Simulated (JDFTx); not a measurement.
# Electronic-structure run, with input and output: AlN

AlN (P6₃mc, 4 atoms in the cell), computed with Kohn-Sham DFT of a periodic cell, LDA, PseudoDojo-SR-LDA-0.4.1-standard, no spin polarisation (JDFTx 1.7.0 (patched build)).

The structure derives from an entry of the Crystallography Open Database.

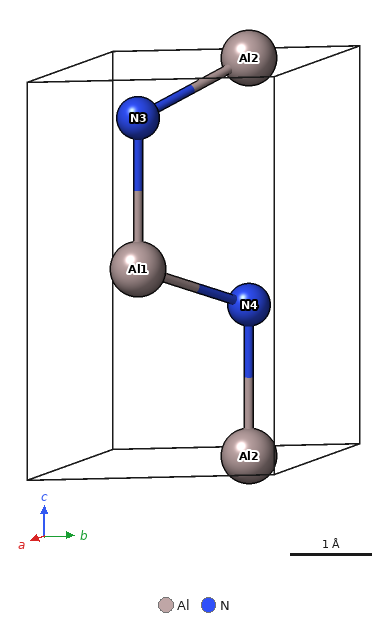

**Figure 1.** The input geometry (ball-and-stick view of the cell of the calculation, seen slightly off an axis; atoms are numbered from 1 in the order of the input). Near neighbours in the crystal (not all of them lie inside the picture): Al has 4 N at 1.89 Å; N has 4 Al at 1.89 Å.

## Summary

| quantity | value |
| --- | --- |
| outcome | converged |
| space group (tolerance 0.01 Å) | P6₃mc (186) |
| electrons treated | 16 |
| gap on the band path | 4.26 eV |
| hardware | 1 thread of Arm Neoverse V1, 24 GiB of memory available, shared host |
| wall time | 40 s |
| peak memory | 0.1 GiB |

## Input
```
lattice \
    5.8827174260    -2.9413587130     0.0000000000 \
    0.0000000000     5.0945827342     0.0000000000 \
    0.0000000000     0.0000000000     9.4127258268
coords-type Cartesian
ion Al     2.9413587133     1.6981942446     4.7063629134 1
ion Al    -0.0000000003     3.3963884896     0.0000000000 1
ion N      2.9413587133     1.6981942446     8.2831987275 1
ion N     -0.0000000003     3.3963884896     3.5768358142 1

ion-species pseudo/Al.upf
ion-species pseudo/N.upf
elec-cutoff 42 336
elec-ex-corr lda-PW
elec-smearing Fermi 0.0018374661
elec-n-bands 14
electronic-minimize nIterations 30 energyDiffThreshold 1e-06
davidson-band-ratio 1.3
forces-output-coords Cartesian
include path.kpoints
symmetries none
fix-electron-density run.$VAR

dump-name bands.$VAR
dump End Ecomponents EigStats BandEigs Kpoints Forces
```

## File path.kpoints
```
kpoint +0.0000000000 +0.0000000000 +0.0000000000 0.020000000000
kpoint +0.0833333333 +0.0000000000 +0.0000000000 0.020000000000
kpoint +0.1666666667 +0.0000000000 +0.0000000000 0.020000000000
kpoint +0.2500000000 +0.0000000000 +0.0000000000 0.020000000000
kpoint +0.3333333333 +0.0000000000 +0.0000000000 0.020000000000
kpoint +0.4166666667 +0.0000000000 +0.0000000000 0.020000000000
kpoint +0.5000000000 +0.0000000000 +0.0000000000 0.020000000000
kpoint +0.4444444444 +0.1111111111 +0.0000000000 0.020000000000
kpoint +0.3888888889 +0.2222222222 +0.0000000000 0.020000000000
kpoint +0.3333333333 +0.3333333333 +0.0000000000 0.020000000000
kpoint +0.2916666667 +0.2916666667 +0.0000000000 0.020000000000
kpoint +0.2500000000 +0.2500000000 +0.0000000000 0.020000000000
kpoint +0.2083333333 +0.2083333333 +0.0000000000 0.020000000000
kpoint +0.1666666667 +0.1666666667 +0.0000000000 0.020000000000
kpoint +0.1250000000 +0.1250000000 +0.0000000000 0.020000000000
kpoint +0.0833333333 +0.0833333333 +0.0000000000 0.020000000000
kpoint +0.0416666667 +0.0416666667 +0.0000000000 0.020000000000
kpoint +0.0000000000 +0.0000000000 +0.0000000000 0.020000000000
kpoint +0.0000000000 +0.0000000000 +0.1666666667 0.020000000000
kpoint +0.0000000000 +0.0000000000 +0.3333333333 0.020000000000
kpoint +0.0000000000 +0.0000000000 +0.5000000000 0.020000000000
kpoint +0.0714285714 +0.0000000000 +0.5000000000 0.020000000000
kpoint +0.1428571429 +0.0000000000 +0.5000000000 0.020000000000
kpoint +0.2142857143 +0.0000000000 +0.5000000000 0.020000000000
kpoint +0.2857142857 +0.0000000000 +0.5000000000 0.020000000000
kpoint +0.3571428571 +0.0000000000 +0.5000000000 0.020000000000
kpoint +0.4285714286 +0.0000000000 +0.5000000000 0.020000000000
kpoint +0.5000000000 +0.0000000000 +0.5000000000 0.020000000000
kpoint +0.4583333333 +0.0833333333 +0.5000000000 0.020000000000
kpoint +0.4166666667 +0.1666666667 +0.5000000000 0.020000000000
kpoint +0.3750000000 +0.2500000000 +0.5000000000 0.020000000000
kpoint +0.3333333333 +0.3333333333 +0.5000000000 0.020000000000
kpoint +0.2962962963 +0.2962962963 +0.5000000000 0.020000000000
kpoint +0.2592592593 +0.2592592593 +0.5000000000 0.020000000000
kpoint +0.2222222222 +0.2222222222 +0.5000000000 0.020000000000
kpoint +0.1851851852 +0.1851851852 +0.5000000000 0.020000000000
kpoint +0.1481481481 +0.1481481481 +0.5000000000 0.020000000000
kpoint +0.1111111111 +0.1111111111 +0.5000000000 0.020000000000
kpoint +0.0740740741 +0.0740740741 +0.5000000000 0.020000000000
kpoint +0.0370370370 +0.0370370370 +0.5000000000 0.020000000000
kpoint +0.0000000000 +0.0000000000 +0.5000000000 0.020000000000
kpoint +0.5000000000 +0.0000000000 +0.5000000000 0.020000000000
kpoint +0.5000000000 +0.0000000000 +0.3750000000 0.020000000000
kpoint +0.5000000000 +0.0000000000 +0.2500000000 0.020000000000
kpoint +0.5000000000 +0.0000000000 +0.1250000000 0.020000000000
kpoint +0.5000000000 +0.0000000000 +0.0000000000 0.020000000000
kpoint +0.3333333333 +0.3333333333 +0.0000000000 0.020000000000
kpoint +0.3333333333 +0.3333333333 +0.1666666667 0.020000000000
kpoint +0.3333333333 +0.3333333333 +0.3333333333 0.020000000000
kpoint +0.3333333333 +0.3333333333 +0.5000000000 0.020000000000
```

Run as:
```bash
jdftx -c 1 -i bands.in -o bands.out
```

## The program's output
```
*************** JDFTx 1.7.0 (patched build) ***************

Input parsed successfully to the following command list (including defaults):
[... the input with its defaults ...]

---------- Initializing the Grid ----------
R =
[      5.88272     -2.94136            0  ]
[            0      5.09458            0  ]
[            0            0      9.41273  ]
unit cell volume = 282.099
G =
[    1.06808   0.616654         -0  ]
[          0    1.23331          0  ]
[          0         -0    0.66752  ]
Minimum fftbox size, Smin = [  52  52  80  ]
Chosen fftbox size, S = [  54  54  80  ]

---------- Initializing tighter grid for wavefunction operations ----------
R =
[      5.88272     -2.94136            0  ]
[            0      5.09458            0  ]
[            0            0      9.41273  ]
unit cell volume = 282.099
G =
[    1.06808   0.616654         -0  ]
[          0    1.23331          0  ]
[          0         -0    0.66752  ]
Minimum fftbox size, Smin = [  36  36  56  ]
Chosen fftbox size, S = [  36  36  56  ]

---------- Exchange Correlation functional ----------
Initalized Slater LDA exchange.
Initalized Perdew-Wang LDA correlation.

---------- Setting up pseudopotentials ----------
Width of ionic core gaussian charges (only for fluid interactions / plotting) set to 0

Reading pseudopotential file 'pseudo/Al.upf':
  'Al' pseudopotential, 'SLA  PW   NOGX NOGC' functional
  Generated using ONCVPSP code by D. R. Hamann
  3 valence electrons, 2 orbitals, 6 projectors, 1001 radial grid points, with lMax = 2
    3S    l: 0   occupation:  2.0   eigenvalue: -0.287752
    3P    l: 1   occupation:  1.0   eigenvalue: -0.102308
  Core radius for overlap checks: 1.74 bohrs.

Reading pseudopotential file 'pseudo/N.upf':
  'N' pseudopotential, 'SLA  PW   NOGX NOGC' functional
  Generated using ONCVPSP code by D. R. Hamann
  5 valence electrons, 2 orbitals, 4 projectors, 1001 radial grid points, with lMax = 1
    2S    l: 0   occupation:  2.0   eigenvalue: -0.676963
    2P    l: 1   occupation:  3.0   eigenvalue: -0.266038
  Core radius for overlap checks: 1.31 bohrs.

Initialized 2 species with 4 total atoms.

Folded 50 k-points by 1x1x1 to 50 k-points.

---------- Setting up k-points, bands, fillings ----------
No reducable k-points.
Computing the number of bands and number of electrons
Calculating initial fillings.
nElectrons:  16.000000   nBands: 14   nStates: 50

----- Setting up reduced wavefunction bases (one per k-point) -----
average nbasis = 3670.680 , ideal nbasis = 3667.499

---------- Setting up ewald sum ----------
Optimum gaussian width for ewald sums = 2.076670 bohr.
Real space sum over 1089 unit cells with max indices [  5  5  4  ]
Reciprocal space sum over 2873 terms with max indices [  6  6  8  ]

---------- Allocating electronic variables ----------
Reading n from file 'run.n' ... done
Initializing wave functions:  linear combination of atomic orbitals

----------- Band structure minimization -------------
Minimization will be done independently for each quantum number.

---- Minimization of quantum number:     0  [ +0.0000000 +0.0000000 +0.0000000 ]  0.040000000 ----
BandDavidson: Iter:   0  Eband: +0.187672662880627
BandDavidson: Iter:   1  Eband: +0.172459405544985  dEband: -1.521326e-02
BandDavidson: Iter:   2  Eband: +0.170636914823906  dEband: -1.822491e-03
BandDavidson: Iter:   3  Eband: +0.170050336870927  dEband: -5.865780e-04
[... 789 lines of inner loops ...]
BandDavidson: Iter:  11  Eband: +0.154320166097313  dEband: -1.334646e-06
BandDavidson: Iter:  12  Eband: +0.154319464079013  dEband: -7.020183e-07
BandDavidson: Converged (dEband<1.000000e-06)
	FillingsUpdate:  mu: +0.300000000  nElectrons: 16.000000

Dumping 'bands.eigStats' ...
	eMin: -0.301141 at state 0 ( [ +0.000000 +0.000000 +0.000000 ] spin 0 )
	HOMO: +0.249643 at state 17 ( [ +0.000000 +0.000000 +0.000000 ] spin 0 )
	mu  : +0.300000
	LUMO: +0.406040 at state 0 ( [ +0.000000 +0.000000 +0.000000 ] spin 0 )
	eMax: +0.725393 at state 17 ( [ +0.000000 +0.000000 +0.000000 ] spin 0 )
	HOMO-LUMO gap: +0.156397
	Optical gap  : +0.156397 at state 17 ( [ +0.000000 +0.000000 +0.000000 ] spin 0 )
Done!
```
